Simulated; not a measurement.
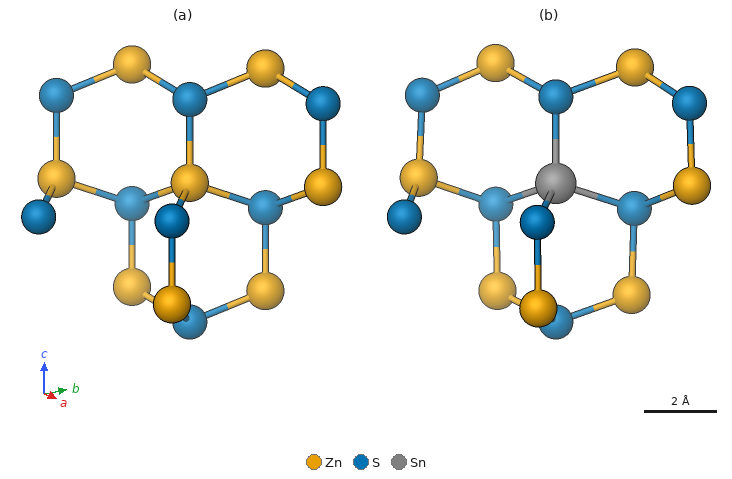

Left: perfect ZnS. Right: the same region with one point defect, after relaxing the atoms in a supercell of 48 sites. Style: ball-and-stick. Shown: the atoms within 4.6 Å of one point, in a slice 4.2 Å thick across the line of sight, slightly off an axis.

Level of theory: DFT PBE, scalar-relativistic, plane waves, PAW. Set-up: plane-wave cutoff 420 eV; k-point mesh 2 × 2 × 2; occupations gaussian; smearing width 0.01 eV; mesh shifted by (0.5, 0.5, 0.5); no spin polarisation. The cell is small and the k-mesh coarse, so the numbers are rough. A uniform background neutralises the charged cell. The axes drawn are those of the host's conventional cell.

**Which defect is it?**

A zinc atom is replaced by tin.

The charge state of the cell is +2.

**How does the lattice respond?**

In the host the Zn atom has 4 S at 2.36 Å; the Sn atom ends with 4 S at 2.44 to 2.45 Å. Of the host's atoms, a zinc atom moves furthest from its site, by 0.12 Å.

Wall-clock times with 48 atoms in the input, where recorded: PBE single point, 40 s; PBE relaxation, 2.6 min. They ran on 4 threads of Arm Neoverse V1. The times give a sense of scale, and aren't a controlled comparison. The machines were shared, and the program was a development build.
